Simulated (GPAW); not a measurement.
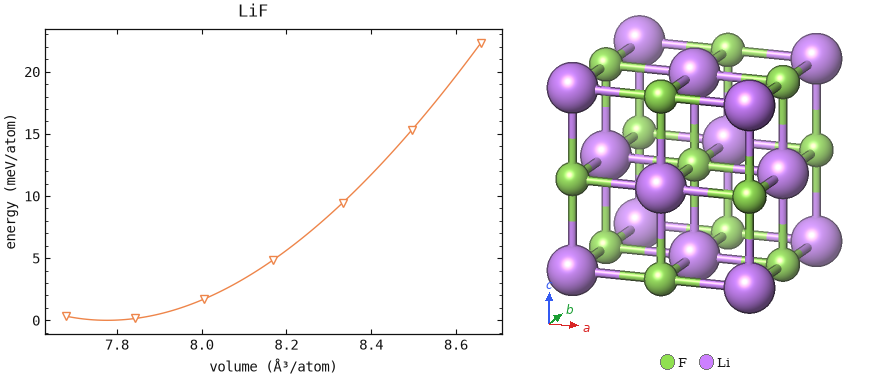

Plotted: energy against volume for LiF, space group Fm-3m (No. 225). The conventional cell is drawn beside the plot.

The given structure:
```
F Li
1.0
     0.00000    2.01400    2.01400
     2.01400    0.00000    2.01400
     2.01400    2.01400    0.00000
F Li
1 1
Direct
  0.50000 0.50000 0.50000
  0.00000 0.00000 0.00000
```

Calculation (GPAW 26.7.0): PAW DFT in plane waves, on a grid or in atomic orbitals, no spin polarisation; energies at scaled volumes of the given cell, shape and fractions fixed, counted from the fit's minimum, third-order Birch-Murnaghan fit. Level: LDA.

- k mesh: 11×11×11
- occupations: Fermi–Dirac
- smearing width: 0.05 eV
- potentials: GPAW PAW data sets (gpaw data 1.2.1)
- wave cutoff: 800 eV
- program settings: basis pw

From this curve and the settings, what does the calculation give for the pressure at the same points?

The pressure falls from −1.04 GPa at volume 7.6790 Å³/atom to −9.24 GPa at 8.6593 Å³/atom.

```
volume (Å³/atom)  pressure (GPa)
          7.6790           -1.04
          7.8424           -2.83
          8.0058           -4.42
          8.1692           -5.85
          8.3326           -7.11
          8.4959           -8.24
          8.6593           -9.24
```

Note: the fit and the printed pressures may not fully agree, or the minimum may lie near the end of the range.

The LDA equation of state behind this (2 atoms in its input) took 99 s on one thread of Arm Neoverse N1. The host was shared, so the time is rough.
